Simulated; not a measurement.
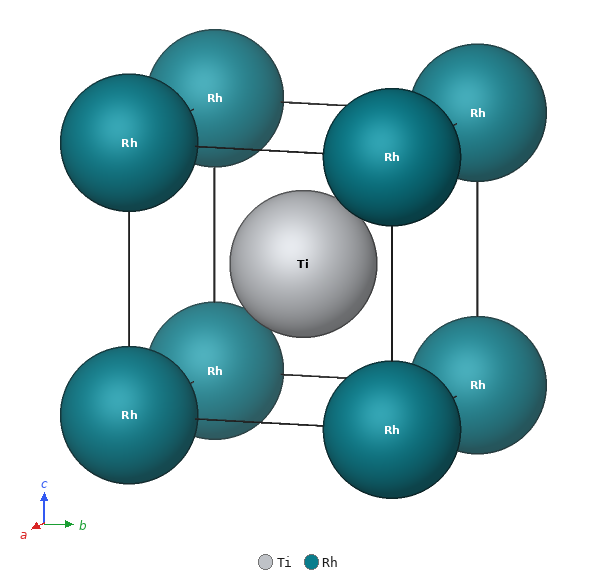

The figure gives a spheres-only picture of the atoms, viewed slightly off an axis. The parallelepiped is the conventional unit cell.

The box has a = 3.09 Å, b = 3.09 Å, c = 3.09 Å, α = 90.00°, β = 90.00°, γ = 90.00°.

**Read off the composition.**

TiRh. The cell holds 1 Ti, 1 Rh, counting shared atoms by their share.

**Which of the 230 space groups is it?**

Pm-3m (No. 221), with Ti on 1b and Rh on 1a.

**Give the prototype.**

Caesium chloride (CsCl, B2) type.

Provenance: a structure listed in the Materials Project. It was relaxed with the program, DFT PBE, scalar-relativistic, plane waves, PAW under a constraint or pressure on the cell, so some stress remains.

Run time: the run behind this (2 atoms in its input) took 18 s (wall time) on one thread (processor not recorded). The program was a development build.
